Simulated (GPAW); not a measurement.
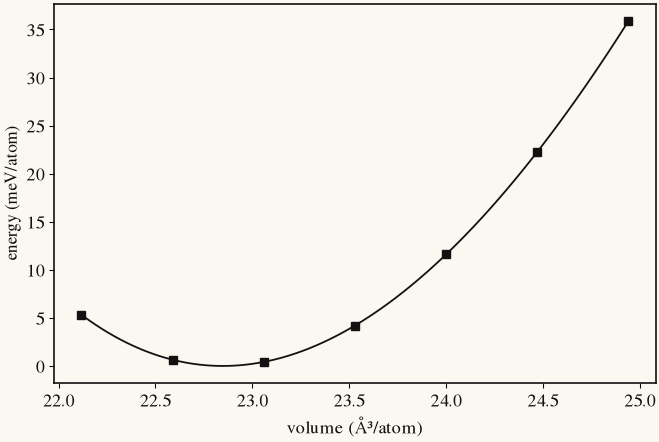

The figure shows the energy against volume.

Calculation (GPAW 26.7.0): PAW DFT in plane waves, on a grid or in atomic orbitals, no spin polarisation; energies at scaled volumes of the given cell, shape and fractions fixed, counted from the fit's minimum, third-order Birch-Murnaghan fit. Level: PBEsol.

Q: For which of these solids was it computed?
A. Te₂Pd, P-3m1 (No. 164)
B. BaC₂, I4/mmm (No. 139)
C. PbO₂, Fm-3m (No. 225)

A: B, BaC₂: energy from 0.42 meV/atom to 35.86 meV/atom, V0 22.85 Å³/atom, B0 69.4 GPa. The others give: PbO₂, energy from 0.56 meV/atom to 64.97 meV/atom, V0 12.51 Å³/atom, B0 159 GPa; Te₂Pd, energy from 0.00 meV/atom to 50.63 meV/atom, V0 24.59 Å³/atom, B0 92.1 GPa.

For BaC₂, limits of the calculation: the atomic fractions, and in a volume scan the shape, are frozen while scaling, which makes layered, chain and framework solids too stiff.

For PbO₂, limits of the calculation: spin-orbit coupling left out, heavy elements.

For Te₂Pd, limits of the calculation: the atomic fractions, and in a volume scan the shape, are frozen while scaling, which makes layered, chain and framework solids too stiff.

Run times: 3 timed runs behind this (PBEsol equation of state; inputs of 3 atoms) took 1.8 to 3.1 min of wall time each, on 1 to 4 threads or MPI ranks of Arm Neoverse V1 or Arm Neoverse V2. The hosts were shared with other jobs.
